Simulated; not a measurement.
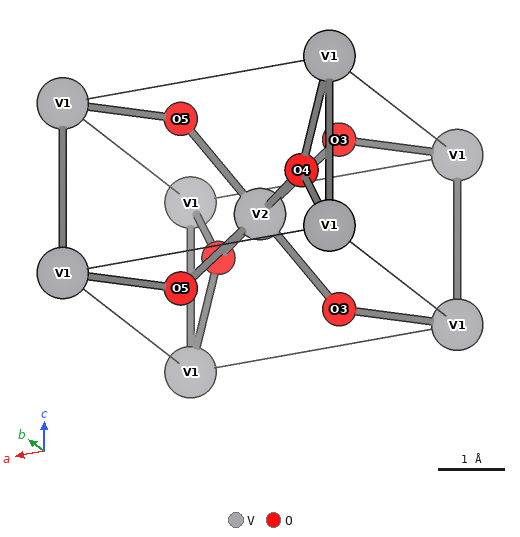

**Figure 1.** The input geometry (ball-and-stick view of the cell of the calculation, seen at an oblique angle; atoms are numbered from 1 in the order of the input). An atom can appear more than once, as a periodic image. Near neighbours in the periodic cell (some may lie outside the picture): V has 6 O at 1.90 to 1.92 Å and 2 V at 2.80 Å; O has 3 V at 1.90 to 1.92 Å.

# Run report: VO₂, geometry relaxation

The run: geometry relaxation of VO₂ (P4₂/mnm, 6 atoms in the cell). Method and program: DFT PBEsol, scalar-relativistic, plane waves, PAW, spin-polarised.

The structure derives from an entry of the Crystallography Open Database. Figures and captions count atoms from 1; the log counts them from 0 in places.

## The input
```yaml
crystal:
  lattice:
    - [4.5355135938, 0.0, 0.0]
    - [0.0, 4.5355135938, 0.0]
    - [0.0, 0.0, 2.8032277794]
  atoms:
    - { symbol: V, position: [0.0, 0.0, 0.0], spin: 0.87 }
    - { symbol: V, position: [0.5, 0.5, 0.5], spin: 0.87 }
    - { symbol: O, position: [0.2991004482, 0.2991004482, 0.0] }
    - { symbol: O, position: [0.2008995518, 0.7991004482, 0.5] }
    - { symbol: O, position: [0.7008995518, 0.7008995518, 0.0] }
    - { symbol: O, position: [0.7991004482, 0.2008995518, 0.5] }
basis:
  ecutwfc: 420
  ecutrho_ratio: 4
kpoints:
  mp_grid: { grid: [6, 6, 10] }
hamiltonian:
  xc: pbesol
scf:
  occupations: { method: gaussian, width: 0.05 }
  lower_state_search: "off"
output:
  forces: true
  stress: true
  eigenvalues: true
  populations: true
magnetization:
  spin_polarized: true
relax:
  f_tol: 0.001
  max_steps: 40
checkpoint:
  read: start.run
  write: ck
  compress: false
  write_wavefunctions: false
  write_every: 100000
```

Launch command:
```bash
dft run input.yaml --threads 4 --pin off --max-ram 7168MiB --backend cpu --events-out ev --progress --plain --runs-dir out
```

## Log
```
Warning: checkpoint.read: spin seed differs: saved 8c9145bbfae0…, current 464be269574d…; the loaded state replaces the seed-built initial guess (but the starting_ns of a DFT+U solve that opens without the state's occupation matrices), so the run may converge into the producing seed's basin, or, where the symmetry group that follows from this deck's starting moments and starting_ns does not hold the saved magnetisation, lose that magnetisation at its first build. Where atoms have moved since the state was saved, this difference can also decide whether moments are moved with them. A self-consistent run of this deck without the state starts from its starting moments and, under a DFT+U term, its starting_ns
Warning: output.stress: scf.convergence.dr2_threshold = 1e-9 eV (the default of a walk held to its f_tol) is looser than the 6e-10 eV advised for a printed stress (1e-10 eV for each atom of the cell: 6). What an SCF threshold leaves in a stress goes as its square root, and in the free energy as the threshold itself, and one threshold admits the most on a small cell: of the crystals measured, under no hybrid functional and no lock of the moments, on runs that ended without the residual-converged pass, on stresses that held no estimate of that error, the worst erred by over 100 MPa in a component at 1e-7 eV an atom and by under 5 at 1e-10. Every solve of this run answers to scf.convergence.dr2_threshold, and the tensor of one is reported: a single SCF on the reported geometry and on this run's grids (its basis.xc_grid and basis.ecutrho_ratio typed), with scf.convergence.dr2_threshold at 6e-10 eV or tighter, prints it and tightens no other solve. Else set scf.convergence.dr2_threshold to 6e-10 eV or tighter. The threshold is an SCF's pass mark: one that does not reach it within its budget of iterations ends unconverged, or closes short of it on a stop that the run arms, and scf.convergence.dr2_threshold's page says what that costs each kind of run
Engine: dft, aarch64-unknown-linux-gnu
Pseudopotentials: kind: paw
Pseudopotential: V, paw, valence charge 13, recommended cutoff 420 eV (normal), V.paw
Pseudopotential: O, paw, valence charge 6, recommended cutoff 420 eV (normal), O.paw
Functional definition: PBEsol
  exchange = pbesol_x
  correlation = pbesol_c
Crystal: 6 atoms, lattice volume = 57.665 Å³
Basis set: ecut = 420 eV, 1113 PW (Γ), exchange–correlation on 64×64×40 points (8 copies of the dense FFT grid, shifted against one another)
Bands: 32, of which v1, the nominal top of the filled ones, is band 25 counted from 1 (24 counted from 0)
Symmetry: 16 space group operations
Space group: P42/mnm (ITA 136), of the structure as read, at distance tolerance 3.9e-5 Å
Magnetic group: BNS 136.495 (UNI 1155), of the structure as read, at distance tolerance 3.9e-5 Å
k-points: 60 of 360
Non-local potential: V, projectors of the file, l = 0: 3, l = 1: 2, l = 2: 3, l = 3: 1
Non-local potential: O, projectors of the file, l = 0: 2, l = 1: 2, l = 2: 1
PAW form: soft (Blöchl's): semilocal exchange-correlation on the pseudo side does not see the compensation charge
PAW frozen core: V, regenerated for the run's functional, and the local potential with it (the file was generated under x = pbe(κ = 0.804, μ = 0.2195149727645171), c = pbe(β = 0.06672455060314922))
PAW frozen core: O, regenerated for the run's functional, and the local potential with it (the file was generated under x = pbe(κ = 0.804, μ = 0.2195149727645171), c = pbe(β = 0.06672455060314922))
PAW one-centre angular grid: V, 590 points (default); XC on 64 Gauss nodes
PAW one-centre angular grid: O, 110 points (default); XC on 64 Gauss nodes
Initial density: read from a saved state, or passed on in memory by an earlier SCF of this step, an earlier step, the calling program or the single point that the run made first
Starting moments: Σ|m| = 1.74 μB on 2 of 6 sites; this step starts from the density that it was given
Initial wavefunctions: pseudopotential atomic-orbital guess
Functional: x = pbesol(κ = 0.804, μ = 0.12345679012345678), c = pbesol(β = 0.046)
iter 1 solved again at ethr=5.10e-8 eV; its pass at ethr=3.10e-3 eV (dr2=2.55e-5 eV) is discarded
SCF iter   1: F=—  HF=-8018.322835 eV  |F-HF|=—  |Δ(HF+E_count)|=         —  Δρ=3.23e-7 (↑2.95e-7 ↓3.23e-7)  dr2=1.56e-10  dr2_m=1.24e-12  M=1.968 μB ∫|m|=2.313 μB  β_m=0.30  ethr=5.10e-8  ⟨swp⟩=3.7  Hψ=24560  notcnv=0
eigensolver tolerance schedule: the retry pair's looser diagonalisation over-reported the residual by 163534.38 of it (diagonalisation noise at an unbounded share of the residual, at the tolerance the schedule requests for it); recorded, not acted on — ethr = c·dr2/N_el stays at c = 1.0e-1
preconditioner: auto → Kerker (q_TF=auto, 2.664 Å⁻¹)  [metal: Δε(μ)=0.001 eV  Ē_g=9.584 eV  σ=0.050 eV  W_gap=0.01  n_scr=18 (ndim 8)  ℏωp=28.5 eV  f_vac=0.019  D(μ)=2.49/eV (n_scr^D=22)]
spin=Collinear: Kerker preconditioning applied to the charge; magnetization (m = ρ↑ − ρ↓) channel mixes plain (no charge-response kernel on spin).
SCF iter   2: F=-8018.322835 eV  HF=-8018.322835 eV  |F-HF|=1.60e-10  |Δ(HF+E_count)|=   3.67e-8  Δρ=3.12e-7 (↑3.12e-7 ↓2.95e-7)  dr2=1.77e-10  dr2_m=1.17e-13  M=1.968 μB ∫|m|=2.313 μB  ethr=1.00e-12  ⟨swp⟩=5.8  Hψ=12394  notcnv=0
SCF 1 converged in 2 iterations: F = -8018.322835 eV  dr2 = 1.77e-10
  greatest PAW one-centre occupation: 1.000 electrons in one spin orbital (limit 2), on the V atom at site 1 (counted from 0), in its partial waves of l = 0
relax step   1: F+E_penalty+E_count = -8018.32283487 eV  Δ(F+E_penalty+E_count) = +0.000e0 eV  max|allowed force component| = 3.803e-4 eV/Å  Δτ_max = 0.0000 Å  (2 SCF iters, dr2 threshold 1.00e-7 eV, accepted)
Initial density: handed on by an earlier stage of this run
Initial wavefunctions: those handed on with the density
iter 1 solved again at ethr=1.00e-12 eV; its pass at ethr=3.10e-3 eV (dr2=1.82e-10 eV) is discarded
SCF iter   1: F=—  HF=-8018.322835 eV  |F-HF|=—  |Δ(HF+E_count)|=         —  Δρ=3.13e-7 (↑3.13e-7 ↓2.98e-7)  dr2=1.80e-10  dr2_m=1.19e-13  M=1.968 μB ∫|m|=2.313 μB  β_m=0.30  ethr=1.00e-12  ⟨swp⟩=2.7  Hψ=13278  notcnv=0
spin=Collinear: Kerker preconditioning applied to the charge; magnetization (m = ρ↑ − ρ↓) channel mixes plain (no charge-response kernel on spin).
SCF iter   2: F=-8018.322835 eV  HF=-8018.322835 eV  |F-HF|=3.64e-12  |Δ(HF+E_count)|=  2.82e-11  Δρ=5.46e-8 (↑5.46e-8 ↓5.34e-8)  dr2=4.74e-12  dr2_m=7.16e-14  M=1.968 μB ∫|m|=2.313 μB  ethr=1.00e-12  ⟨swp⟩=3.0  Hψ=8616  notcnv=0
SCF 2 converged in 2 iterations: F = -8018.322835 eV  dr2 = 4.74e-12
relax step   2: F+E_penalty+E_count = -8018.32283487 eV  Δ(F+E_penalty+E_count) = -5.866e-10 eV  max|allowed force component| = 3.803e-4 eV/Å  Δτ_max = 0.0000 Å  (2 SCF iters, accepted)
SCF converged after 2 iterations
Magnetization: 1.9685 μB (25.9842 up, 24.0158 down)
Absolute magnetization: 2.3138 μB (∫|ρ↑−ρ↓|, with the PAW one-centre terms)
Spin contamination: 0.0315 ħ² per cell (⟨S²⟩ above its minimum at these occupations)
Per-site moments (μB) at R_I (Å): [(0.7930763443952086, 0.7853797573933858), (0.7930763443952081, 0.7853797573933856), (-0.03690102184281523, 0.7853797573933856), (-0.03690102184281539, 0.7853797573933858), (-0.03690102184281525, 0.785379757393386), (-0.036901021842815344, 0.7853797573933858)]
Free energy (F): -8018.322835 eV
Harris-Foulkes:  -8018.322835 eV  (|F-HF|=3.64e-12)
Internal energy: -8018.319728 eV  (E = F + TS)
E sigma→0 (E₀):  -8018.321282 eV
Entropy (-TS):   -0.003107 eV (-0.518 meV/atom)
Fermi energy:    11.356104 eV
--- Per-component energies (eV) ---
  E_band       = -430.689294
  E_kinetic    = 1369.801345
  E_local      = -3520.886490  (includes V_loc(G=0)·N_el)
  E_nonlocal   = 96.455419
  E_hartree    = 1427.131626
  E_xc         = -549.907611
  E_vxc        = -703.165507  (∫ρ·V_xc dr)
  E_paw        = -2776.193148  (= ΣΔE_a)
  E_vpaw       = -527.167511  (= ΣTr[D̂ρ^β])
  E_aug_tail   = 0.010325  (compensation charges beyond the density's cutoff)
  E_ewald      = -4065.171705
  E_core_change = 0.440510  (= ΣΔE_core)
  E_smearing   = -0.003107  (= −TS)
  E_closure    = -0.000000  (closes the sum)
  Σ components = -8018.322835   (vs F -8018.322835, Δ=0.00e0)
--- Forces (eV/Å), atoms counted from 1 ---
  atom   1  V      0.00000000    -0.00000000    -0.00000000
  atom   2  V     -0.00000000    -0.00000000    -0.00000000
  atom   3  O     -0.00038025    -0.00038025    -0.00000000
  atom   4  O      0.00038025    -0.00038025     0.00000000
  atom   5  O      0.00038025     0.00038025     0.00000000
  atom   6  O     -0.00038025     0.00038025    -0.00000000
  max |Σ_I F_I| component: 1.73e-18 eV/Å
--- Stress (GPa, compression-positive) ---
       -0.018869       0.000000       0.000000
        0.000000      -0.018869       0.000000
        0.000000       0.000000      -0.014572
  P = ⅓ Tr σ = -0.0174 GPa (-0.174 kbar)
--- Band table (eV; the first three rows and the last of 120) ---
  k-point 0 ↑: bands = ["-54.4511", "-54.4405", "-28.4170", "-28.4170", "-28.3179", "-28.3179", "-28.3122", "-28.2898", "-8.8750", "-7.3488", "-6.8031", "-6.8031", "3.2730", "3.8775", "4.1961", "5.7722", "5.7722", "6.7220", "6.7220", "7.8021", "9.2069", "9.2987", "9.2987", "9.7336", "10.2775", "10.4812", "11.0405", "11.0405", "11.0892", "13.2764", "13.3690", "15.5147"]
  k-point 1 ↑: bands = ["-54.4469", "-54.4369", "-28.4092", "-28.4092", "-28.3509", "-28.3299", "-28.3145", "-28.3145", "-8.7616", "-7.2910", "-6.8389", "-6.8389", "3.4348", "3.9963", "4.3261", "5.5073", "5.5073", "7.0498", "7.0498", "7.3741", "8.5785", "8.9822", "8.9822", "9.7410", "10.6531", "10.6841", "10.9681", "11.2689", "11.2689", "13.2949", "13.4463", "15.3585"]
  k-point 2 ↑: bands = ["-54.4360", "-54.4274", "-28.4510", "-28.4338", "-28.3887", "-28.3887", "-28.3057", "-28.3057", "-8.4469", "-7.1502", "-6.9337", "-6.9337", "3.8738", "4.3084", "4.7102", "5.1931", "5.1931", "6.4926", "7.5109", "7.5278", "7.5278", "8.2898", "8.2898", "9.6062", "10.7842", "10.9604", "11.2460", "11.7064", "11.7064", "13.0762", "13.8134", "15.1074"]
  k-point 59 ↓: bands = ["-53.3568", "-53.3568", "-27.7161", "-27.7161", "-27.2971", "-27.2971", "-27.2427", "-27.2427", "-7.3251", "-7.3251", "-7.0538", "-7.0538", "4.6017", "4.6017", "4.6534", "4.6534", "5.9692", "5.9692", "6.4821", "6.4821", "8.3104", "8.3104", "8.9982", "8.9982", "12.3353", "12.3353", "12.7389", "12.7389", "13.1309", "13.1309", "15.5661", "15.5661"]
--- Relaxed structure (2 steps of the walk, 2 accepted, 0 SCFs on fresh bases) ---
  F+E_penalty+E_count = -8018.32283487 eV   max|allowed force component| = 3.803e-4 eV/Å
  atoms:
    - { symbol: V, position: [0.0, 0.0, 0.0] }
    - { symbol: V, position: [0.49999999999999994, 0.49999999999999994, 0.5] }
    - { symbol: O, position: [0.2991004482, 0.2991004482, 0.0] }
    - { symbol: O, position: [0.2008995518, 0.7991004481999999, 0.5] }
    - { symbol: O, position: [0.7008995518, 0.7008995518, 0.0] }
    - { symbol: O, position: [0.7991004481999999, 0.2008995518, 0.5] }
--- Löwdin populations: 6 sites ---
  site symbol       q [e]    m [muB]
     0      V     11.6814     1.0729
     1      V     11.6814     1.0729
     2      O      6.6172    -0.0484
     3      O      6.6172    -0.0484
     4      O      6.6172    -0.0484
     5      O      6.6172    -0.0484
  spilling = 0.003369 (of n_electrons = 50.000000)
```

## File populations.tsv
```
# site	symbol	l	j	q_up	q_dn
# orbitals = lowdin
# n_electrons = 50.000000
# spilling = 0.003369
0	V	0_3S	-	0.993733	0.993818
0	V	0_4S	-	0.199061	0.189414
0	V	1_3P	-	2.994482	2.994515
0	V	2_3D	-	2.189907	1.126514
1	V	0_3S	-	0.993733	0.993818
1	V	0_4S	-	0.199061	0.189414
1	V	1_3P	-	2.994482	2.994515
1	V	2_3D	-	2.189907	1.126514
2	O	0_2S	-	0.881826	0.882495
2	O	1_2P	-	2.402531	2.450311
3	O	0_2S	-	0.881826	0.882495
3	O	1_2P	-	2.402531	2.450311
4	O	0_2S	-	0.881826	0.882495
4	O	1_2P	-	2.402531	2.450311
5	O	0_2S	-	0.881826	0.882495
5	O	1_2P	-	2.402531	2.450311
```

## Trajectory as extended XYZ (Å, eV, eV/Å), 2 frames, from step=1 to step=2
```
6
Lattice="4.5355 0.0000 0.0000 0.0000 4.5355 0.0000 0.0000 0.0000 2.8032" Properties=species:S:1:pos:R:3:forces:R:3 step=1 energy=-8018.32283
V     0.0000    0.0000    0.0000    0.0000   0.0000   0.0000
V     2.2678    2.2678    1.4016    0.0000   0.0000   0.0000
O     1.3566    1.3566    0.0000   -0.0004  -0.0004   0.0000
O     0.9112    3.6243    1.4016    0.0004  -0.0004   0.0000
O     3.1789    3.1789    0.0000    0.0004   0.0004   0.0000
O     3.6243    0.9112    1.4016   -0.0004   0.0004   0.0000
6
Lattice="4.5355 0.0000 0.0000 0.0000 4.5355 0.0000 0.0000 0.0000 2.8032" Properties=species:S:1:pos:R:3:forces:R:3 step=2 energy=-8018.32283
V     0.0000    0.0000    0.0000    0.0000   0.0000   0.0000
V     2.2678    2.2678    1.4016    0.0000   0.0000   0.0000
O     1.3566    1.3566    0.0000   -0.0004  -0.0004   0.0000
O     0.9112    3.6243    1.4016    0.0004  -0.0004   0.0000
O     3.1789    3.1789    0.0000    0.0004   0.0004   0.0000
O     3.6243    0.9112    1.4016   -0.0004   0.0004   0.0000
```

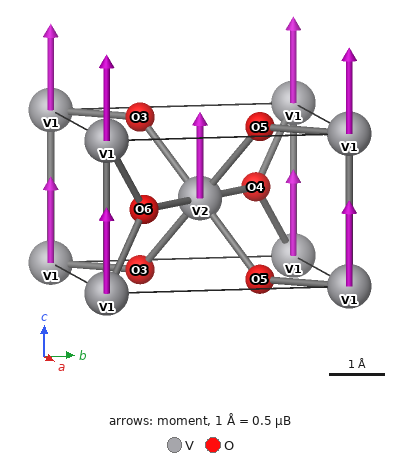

**Figure 2.** Magnetic moments of the sites as pink arrows (ball-and-stick view of the cell of the calculation, seen slightly off an axis; atoms are numbered from 1 in the order of the input); small moments hardly show. The run is collinear, so the axis drawn is arbitrary. Site moments: V1, V2 (0.79 μB). They are counted near the atoms and needn't add up to the moment of the cell.

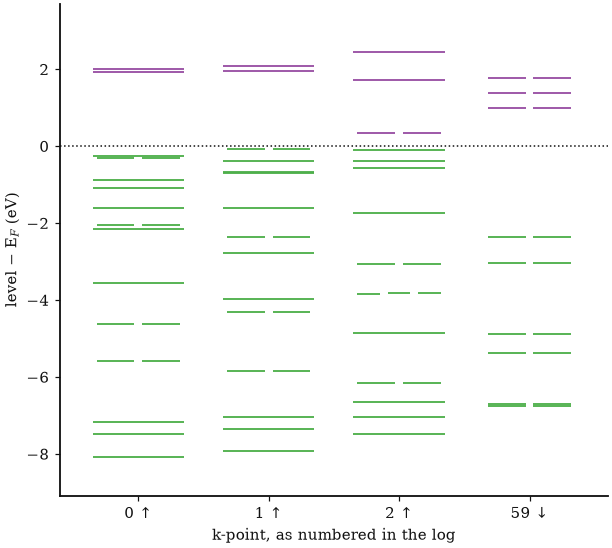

**Figure 3.** Kohn–Sham levels near the Fermi level (dotted) at the few k-points that the log prints; levels within 0.02 eV of each other stand side by side. The system is metallic on the full mesh.

## Key numbers

- outcome: converged
- space group (tolerance 0.01 Å): P4₂/mnm (136)
- electrons treated: 50
- free energy: −8018.3228 eV
- Fermi energy: 11.356 eV
- gap on the k-point mesh: none (metallic)
- net moment of the cell: 1.97 μB
- integrated absolute moment: 2.31 μB
- pressure: −0.02 GPa
- final volume: 57.66 Å³
- largest force (length of the vector) at the end: 0.001 eV/Å
- final cell: a = 4.536 Å, b = 4.536 Å, c = 2.803 Å, α = 90.00°, β = 90.00°, γ = 90.00°
- hardware: 4 threads of Arm Neoverse V2, 24 GiB of memory available, shared host
- wall time: 3.8 s (CPU time 14 s)
- peak memory: 0.47 GiB

## Remarks

Warnings of the run: the SCF threshold is looser than advised for the printed stress.
